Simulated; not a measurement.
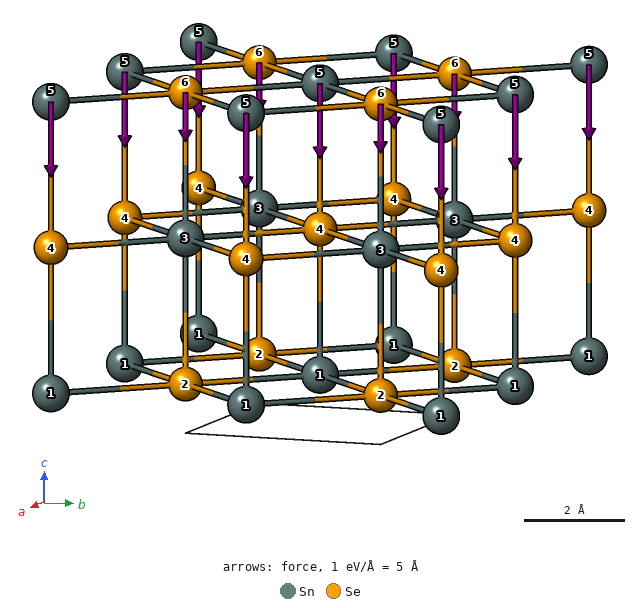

Starting geometry of a slab of composition SnSe (cut from the Fm-3m phase) with the computed forces as purple arrows. The picture is a ball-and-stick view of the cell of the calculation, outlined in the plane, without the vacuum, seen slightly off an axis.

Case: clean slab, lower half held. The slab is the (1 0 0) face of SnSe. 2 atoms are held fixed.

The calculation used DFT PBEsol, scalar-relativistic, plane waves, PAW.

Input
```yaml
crystal:
  lattice:
    - [4.2041099673, 0.0, 0.0]
    - [0.0, 4.2041099673, 0.0]
    - [0.0, 0.0, 22.9455093334]
  atoms:
    - { symbol: Sn, position: [0.5, 0.5, 0.3704428556] }
    - { symbol: Se, position: [0.0, 0.0, 0.3704428556] }
    - { symbol: Sn, position: [0.0, 0.0, 0.5] }
    - { symbol: Se, position: [0.5, 0.5, 0.5] }
    - { symbol: Sn, position: [0.5, 0.5, 0.6295571444] }
    - { symbol: Se, position: [0.0, 0.0, 0.6295571444] }
basis:
  ecutwfc: 420
kpoints:
  mp_grid: { grid: [6, 6, 1] }
hamiltonian:
  xc: pbesol
scf:
  occupations: { method: gaussian, width: 0.05 }
output:
  forces: true
  eigenvalues: true
  write_density: true
  write_potential: true
  elf: true
  volumetric_format: npy
relax:
  adjacent_minimum: "off"
  f_tol: 0.03
  max_steps: 70
  constraints: [{ sites: [0, 1] }]
efield:
  axis: 3
  dipole_correction: true
  ramp_width: 0.04
```

Run as
```bash
dft run input.yaml --threads 2 --pin off --max-ram 5120MiB --backend cpu --events-out ev --progress --plain --runs-dir out
```

Is this structure relaxed? If not, where do the atoms go?

Answer. It isn't relaxed: the largest force vector, on Sn5, is 0.31 eV/Å. The atoms end up moving mostly along the starting forces (cosine between the two patterns 0.91). The atom that moves furthest is Sn5 (0.22 Å along the normal (−c)). Largest moves by element: Sn 0.22 Å, Se 0.17 Å. The lattice vectors keep their values. Among the contacts that change: Se4–Sn5 2.973 → 2.852 Å, Sn1–Se4 2.973 → 2.877 Å, Se2–Sn3 2.973 → 2.892 Å. Over 2 geometry steps the energy falls by 54.8 meV per cell of the calculation. The largest force component goes from 0.31 to 0.02 eV/Å. The run took 48 s on 2 threads of Arm Neoverse V1, on a shared host, peak memory 0.58 GiB.
